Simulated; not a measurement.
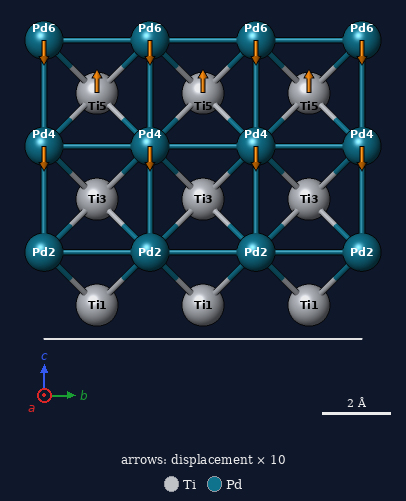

A constrained relaxation of a slab of composition TiPd (cut from the Pm-3m phase). The starting structure is drawn; orange arrows show the displacements, 10 times their true length.

Style: ball-and-stick. Shown: the 2 × 3 repeat of the cell, outlined in the plane, without the vacuum, along the a axis.

Case: clean slab, lower half held. The slab is the (1 0 0) face of TiPd. 3 atoms are held fixed.

Level of theory: DFT PBEsol, scalar-relativistic, plane waves, PAW. (plane-wave cutoff 420 eV; k-point mesh 9 × 9 × 1; occupations gaussian; smearing width 0.1 eV; no spin polarisation; dipole correction; atoms relaxed in a fixed cell; force threshold 0.03 eV/Å; at most 70 steps)

What did the optimiser do to the structure, and how much energy did it gain?

Answer. Over 4 geometry steps the energy falls by 85.9 meV per cell of the calculation. Largest force component left free by the constraints: 1.1 eV/Å at the start, 0.0047 eV/Å at the end. The largest moves, 0.076 Å, are those of Pd4 and Pd6. Pd6 goes along the normal (−c). Largest moves by element: Pd 0.076 Å, Ti 0.073 Å. The cell stays as it was. Near-neighbour distances that change, for instance: Pd4–Ti5 2.712 → 2.801 Å, Ti5–Pd6 2.712 → 2.629 Å, Pd2–Pd4 3.132 → 3.056 Å, Ti3–Ti5 3.132 → 3.205 Å. The run took of the order of 60 core-seconds on a shared host.
